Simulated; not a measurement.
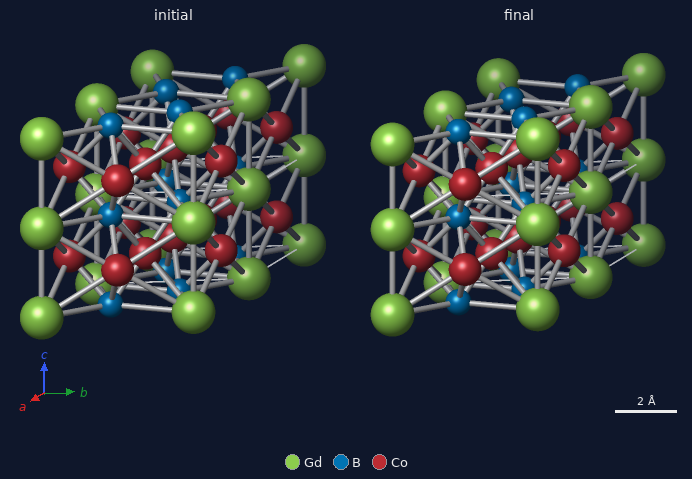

The structure of solid GdCo3B2 (set up in P6/mmm) before (left) and after (right) a relaxation, at one scale.

The picture is a ball-and-stick view of the cell of the calculation, repeated 2 × 1 × 2 with one cell outlined, seen slightly off an axis.

The start goes back to a measured structure.

These are results of DFT, PAW plane waves, PBE, not measurements.

The input:
```yaml
crystal:
  lattice:
    - [5.12116458, 0.0, 0.0]
    - [-2.56058229, 4.43505569, 0.0]
    - [0.0, 0.0, 3.06724855]
  atoms:
    - { symbol: Gd, position: [0.0, 0.0, 0.0] }
    - { symbol: B, position: [0.3333, 0.6667, 0.0] }
    - { symbol: B, position: [0.6666, 0.3333, 0.0] }
    - { symbol: Co, position: [0.5, 0.0, 0.5] }
    - { symbol: Co, position: [0.5, 0.5, 0.5] }
    - { symbol: Co, position: [0.0, 0.5, 0.5] }
kpoints:
  mp_grid: { grid: [5, 5, 8], shift: [0, 0, 0] }
magnetization:
  spin_polarized: true
scf:
  occupations: { method: fermi_dirac }
  lower_state_search: "off"
hamiltonian:
  pseudopotentials: { kind: paw }
  xc: pbe
basis:
  ecutwfc: 420
  fft_grid_basis: typed
relax:
  max_steps: 40
  cell: { p_target: 20.0 }
output:
  forces: true
  stress: true
  eigenvalues: true
  bader: true
  populations: true
  elf: true
  write_potential: true
  volumetric_format: npy
  dos:
    e_range: [-12, 8]
    de: 0.05
    projected: { site_lists: { B: [B], Co: [Co], Gd: [Gd] } }
  write_density: true
checkpoint:
  read: saved_state
```

Command:
```bash
dft run input.yaml --threads 2 --pin off --max-ram 4096MiB --backend cpu --events-out ev --progress --plain --runs-dir out
```

> What changed between the two?

The atoms keep their places relative to the cell (all moves are under 0.005 Å). The volume changes by −12.9 %, with a = b 5.121 → 4.899 Å (−4.3 %), c 3.067 → 2.919 Å (−4.8 %). Near-neighbour distances that change, for instance: Gd1–Gd1 3.067 → 2.919 Å, Gd1–Co4 2.985 → 2.851 Å, Gd1–B2 2.956 → 2.828 Å, Co4–Co5 2.561 → 2.449 Å. The space group stays P6/mmm (No. 191). Over 5 accepted moves (7 points after the start) the energy rises by 0.181 eV per cell of the calculation. With the target pressure of 20 GPa, the enthalpy E + pV changes by −0.941 eV per cell of the calculation. The largest force component goes from 0.0011 to under 0.0001 eV/Å. Pressure: −9.97 GPa at the start and 20.00 GPa at the end. The SCF was repeated twice at an unchanged geometry on a basis and grid sized afresh for the cell, which shifted the energy by 6.9 meV per cell of the calculation at most. Cost: 4.2 min on 2 threads of Arm Neoverse V1 (shared host), peak memory 0.55 GiB.
